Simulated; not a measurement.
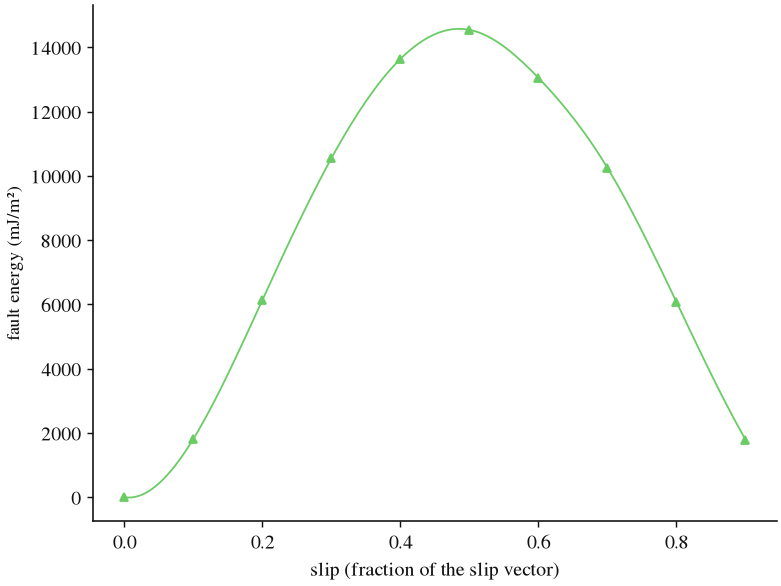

Plotted: fault energy against slip for Al₃GaN₄, space group Pm (No. 6).

The given structure:
```xyz
16
Lattice="-5.0434 0.0000 -0.0001 0.0000 -3.1301 0.0000 -0.0065 0.0000 10.8360" Properties=species:S:1:pos:R:3 pbc="T T T"
Al   -2.5251   -1.5650    7.6758
Al   -2.5219   -1.5650    2.2578
Al   -5.0390   -1.5650    0.4561
Al   -5.0423   -1.5650    5.8741
Al   -5.0430   -3.1301    8.5662
Al   -5.0398   -3.1301    3.1482
Ga   -2.5308   -3.1301   10.3787
Ga   -2.5276   -3.1301    4.9607
N    -4.4889   -3.1301   10.3793
N    -4.4857   -3.1301    4.9613
N    -4.4304   -1.5650    7.6748
N    -4.4272   -1.5650    2.2568
N    -1.8909   -1.5650    0.4854
N    -1.8942   -1.5650    5.9034
N    -1.9055   -3.1301    8.5370
N    -1.9023   -3.1301    3.1191
```

Calculation: rigid slide of a crystal across a plane by tilting cell vector c, one fault a cell, unrelaxed, by plane-wave density functional theory with PAW datasets, free energies less that of the undisturbed cell; scalar-relativistic. Level: PBEsol, no spin polarisation.

wave cutoff 420 eV; k mesh 5×7×2; occupations Gaussian; smearing width 0.05 eV; k shift (0, 0, 0) (mesh steps); start relaxed; height of the cut 0 (fraction of cell vector c); slip vector (1, 0) (multiples of cell vectors a and b).

From this curve and the settings, what does the calculation give for the shear traction and gap on the k mesh at the same points?

The shear traction goes from 0 GPa at slip 0.0 to −66 GPa at 0.9, not monotonically, with a high of 96 GPa at 0.2 and a low of −96 GPa at 0.8. The gap on the k mesh is zero at slip 0.7 and open elsewhere, at most 3.478 eV at 0.0.

```json
{"slip (fraction of the slip vector)": "0.0", "shear traction (GPa)": "0", "gap on the k mesh (eV)": "3.478"}
{"slip (fraction of the slip vector)": "0.1", "shear traction (GPa)": "67", "gap on the k mesh (eV)": "2.344"}
{"slip (fraction of the slip vector)": "0.2", "shear traction (GPa)": "96", "gap on the k mesh (eV)": "0.152"}
{"slip (fraction of the slip vector)": "0.3", "shear traction (GPa)": "77", "gap on the k mesh (eV)": "0.043"}
{"slip (fraction of the slip vector)": "0.4", "shear traction (GPa)": "41", "gap on the k mesh (eV)": "0.460"}
{"slip (fraction of the slip vector)": "0.5", "shear traction (GPa)": "-7", "gap on the k mesh (eV)": "1.333"}
{"slip (fraction of the slip vector)": "0.6", "shear traction (GPa)": "-46", "gap on the k mesh (eV)": "0.978"}
{"slip (fraction of the slip vector)": "0.7", "shear traction (GPa)": "-67", "gap on the k mesh (eV)": "0.000"}
{"slip (fraction of the slip vector)": "0.8", "shear traction (GPa)": "-96", "gap on the k mesh (eV)": "0.131"}
{"slip (fraction of the slip vector)": "0.9", "shear traction (GPa)": "-66", "gap on the k mesh (eV)": "2.070"}
```

Keep in mind: gap closes along the scan on a mesh chosen for the insulator; odd k mesh can miss points on the zone edge.

Time and hardware: 10 of the runs behind this (PBEsol single point; inputs of 16 atoms) took 5.6 to 7.3 s of wall time each (median 6.5 s), on 2 threads of Intel Xeon 6975P-C (Granite Rapids). Launch command: `dft run input.yaml --threads 2 --pin off --max-ram 5120MiB --backend cpu --events-out ev --progress --plain --runs-dir out`. The hosts were shared, and the program was a development build.
